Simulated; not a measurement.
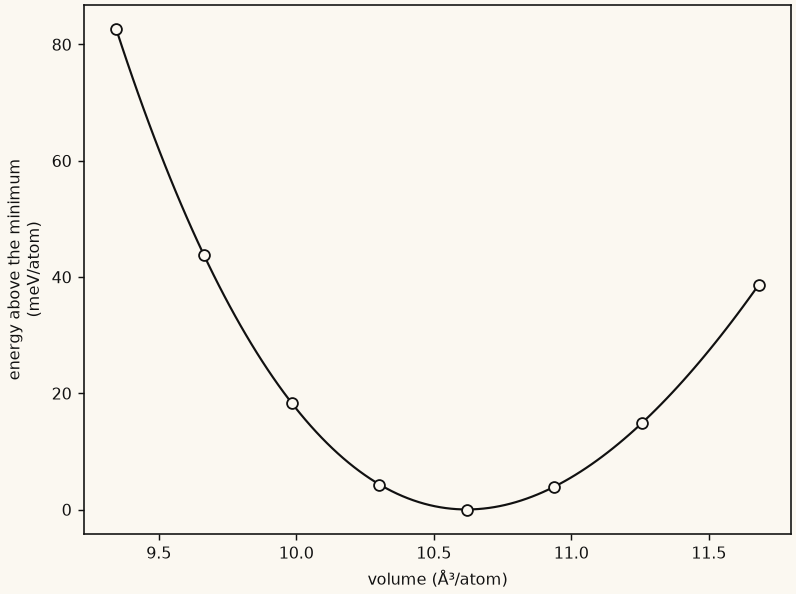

The plot gives the computed energy above the minimum against volume.

Computed with an electronic-structure code: third-order Birch-Murnaghan fit to density functional energies at scaled volumes of the given relaxed cell, shape and atoms relaxed at each volume; energies count from the fitted minimum; plane waves with PAW datasets, Γ-centred k mesh. Level: PBEsol, no spin polarisation.

Q: For which of these solids was it computed?
A. Zr₂Ni, I4/mcm (No. 140)
B. HfSi, Pnma (No. 62)
C. Be₂Ag, Fd-3m (No. 227)

A: C, Be₂Ag: energy above the minimum from 0.0 meV/atom to 82.6 meV/atom, V0 10.62 Å³/atom, B0 138 GPa. The others give: HfSi, energy above the minimum from 0.0 meV/atom to 147.8 meV/atom, V0 16.67 Å³/atom, B0 159 GPa; Zr₂Ni, energy above the minimum from 0.0 meV/atom to 28.3 meV/atom, V0 17.68 Å³/atom, B0 130 GPa.

For Zr₂Ni, limits of the calculation: no spin polarisation, a magnetic state may lie lower.

Time and hardware: 21 of the runs behind this (inputs of 6 to 8 atoms) needed 4 s to 6.9 min of wall time each (median 79 s), on 1 to 2 threads of various AMD EPYC and Arm Neoverse processors. The hosts were shared, and the program was a development build.
